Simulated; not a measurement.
**Run report: Si8H, single-point calculation (part 1 of 3)**

System: Si8H (slab, 9 atoms in the cell).
Method: DFT, revPBE, plane waves, PAW, PAW set soft_1, spin-polarised.

The structure derives from a Materials Project entry. Figures and captions count atoms from 1; the log counts them from 0 in places.

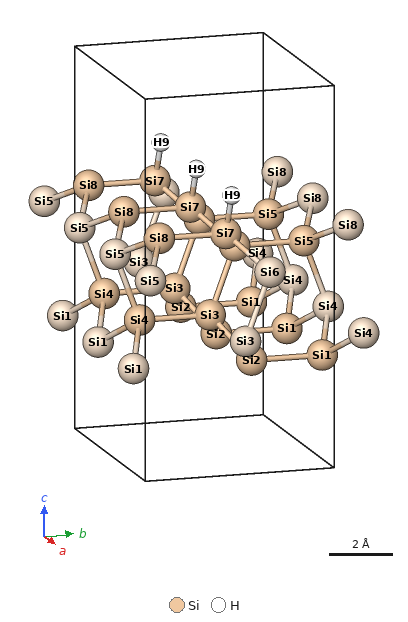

Fig. 1: The structure as given in the input (ball-and-stick view of the 2 × 1 repeat of the cell, with the vacuum cut short, seen slightly off an axis; neighbours outside the cell are drawn fainter; atoms are numbered from 1 in the order of the input).

Input file
```yaml
crystal:
  lattice:
    - [3.8510822046, 0.0, 0.0]
    - [0.0, 6.3646810974, 0.0]
    - [0.0, 0.0, 19.7525435355]
  atoms:
    - { symbol: Si, position: [0.0, 0.9370679271, 0.2025055656] }
    - { symbol: Si, position: [0.0, 0.5629320729, 0.2025055656] }
    - { symbol: Si, position: [0.5, 0.4370679271, 0.2587875159] }
    - { symbol: Si, position: [0.5, 0.0629320729, 0.2587875159] }
    - { symbol: Si, position: [0.5, 0.93330447, 0.3720589476] }
    - { symbol: Si, position: [0.5, 0.56669553, 0.3720589476] }
    - { symbol: Si, position: [0.0, 0.4259907568, 0.417796499] }
    - { symbol: Si, position: [0.0, 0.0740092432, 0.417796499] }
    - { symbol: H, position: [0.1666666667, 0.4259907568, 0.4889444295], spin: 1.0 }
kpoints:
  mp_grid: { grid: [7, 4, 1] }
hamiltonian:
  xc: revpbe
  pseudopotentials: { kind: paw, paw: { folder: soft_1 } }
scf:
  occupations: { method: gaussian, width: 0.05 }
output:
  forces: true
  eigenvalues: true
magnetization:
  spin_polarized: true
efield:
  axis: 3
  dipole_correction: true
  ramp_width: 0.04
```

Run on 2 threads of Arm Neoverse V1, 24 GiB of memory available, shared host.

Launched with:
```bash
dft run input.yaml --threads 2 --pin off --max-ram 6144MiB --backend cpu --events-out ev --progress --plain --runs-dir out
```

What the program printed
```
Engine: dft, aarch64-unknown-linux-gnu
Pseudopotentials: kind: paw
Pseudopotential: Si, paw, valence charge 4, recommended cutoff 420 eV (normal), [file]
Pseudopotential: H, paw, valence charge 1, recommended cutoff 420 eV (normal), [file]
Functional definition: revPBE
  parameter kappa = 1.245
  parameter beta = 0.06672455060314922
  exchange = pbe_x(kappa = kappa, mu = beta*pi^2/3)
  correlation = pbe_c(beta = beta)
Crystal: 9 atoms, lattice volume = 484.153 Å³
Basis set: ecut = 420 eV, 9523 PW (Γ), exchange–correlation on 54×90×270 points (8 copies of the dense FFT grid, shifted against one another)
Bands: 26, of which v1, the nominal top of the filled ones, is band 17 counted from 1 (16 counted from 0)
Symmetry: 1 space group operations
k-points: 15 of 28 (time reversal used)
Non-local potential: Si, projectors of the file, l = 0: 2, l = 1: 2, l = 2: 1
Non-local potential: H, projectors of the file, l = 0: 2, l = 1: 1
PAW form: soft (Blöchl's): semilocal exchange-correlation on the pseudo side does not see the compensation charge
PAW frozen core: Si, regenerated for the run's functional, and the local potential with it (the file was generated under x = pbe(κ = 0.804, μ = 0.2195149727645171), c = pbe(β = 0.06672455060314922))
PAW one-centre angular grid: Si, 110 points (default); XC on 64 Gauss nodes
PAW one-centre angular grid: H, 110 points (default); XC on 64 Gauss nodes
Initial density: superposition of atomic densities (neutral atoms: chi_scale 0, normalization atom)
Starting moments: Σ|m| = 1 μB on 1 of 9 sites
Initial wavefunctions: pseudopotential atomic-orbital guess
Functional: x = revpbe(κ = 1.245, μ = 0.2195149727645171), c = pbe(β = 0.06672455060314922)
```

Run time: the run behind this (9 atoms in its input) took 76 s (wall time) on 2 threads of Arm Neoverse V1. The machine was shared, so the time is rough. The program was a development build.
